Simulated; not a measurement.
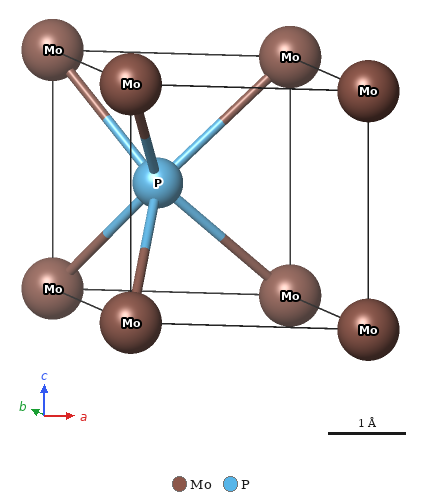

Lattice vibrations of solid MoP relaxed at 9 GPa, space group P-6m2 (No. 187), at the zone centre. The picture is a ball-and-stick view of the cell of the calculation, seen slightly off an axis.

The calculation used an electronic-structure code, DFT PBEsol, scalar-relativistic, plane waves, PAW. Set-up: plane-wave cutoff 420 eV; k-point mesh 18 × 18 × 14; occupations fermi dirac; smearing width 0.15 eV; target pressure 9 GPa; no spin polarisation.

The frequencies depend somewhat on the k-mesh and the smearing.

**Which optical modes does it have, at what frequencies, and is it stable there?**

The calculation's cell holds 2 atoms, so there are 3 optical modes, in 2 levels. The optical modes span E′ + A₂″. No level is unstable.

| level | symmetry | frequency (cm⁻¹) | activity |
| --- | --- | --- | --- |
| 1 | E′ | 430 | infrared- and Raman-active |
| 2 | A₂″ | 435 | infrared-active |

In this calculation the crystal has no gap, so free carriers would screen its infrared response.

The modes drawn as arrows (one member of each degenerate set):

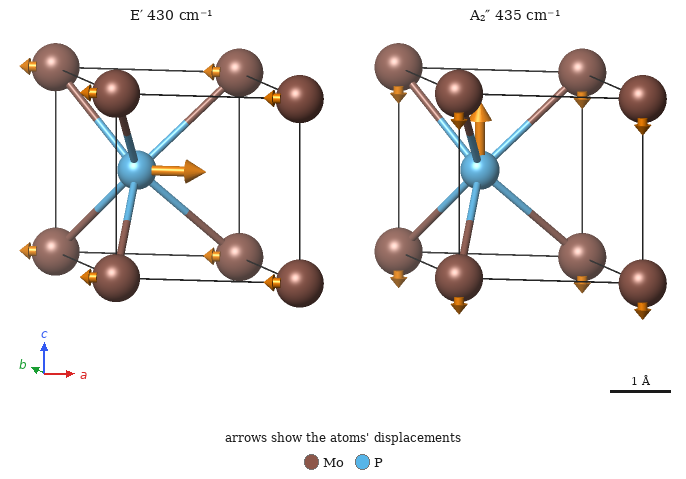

Time and hardware: the PBEsol phonon run behind this took 1.9 min of wall time on one thread of Arm Neoverse V2, with a peak memory of 1 GiB. The command was `dft run input.yaml --threads 1 --pin off --max-ram 3072MiB --backend cpu --events-out ev --progress --plain --runs-dir out`. The host was shared, and the program was a development build.
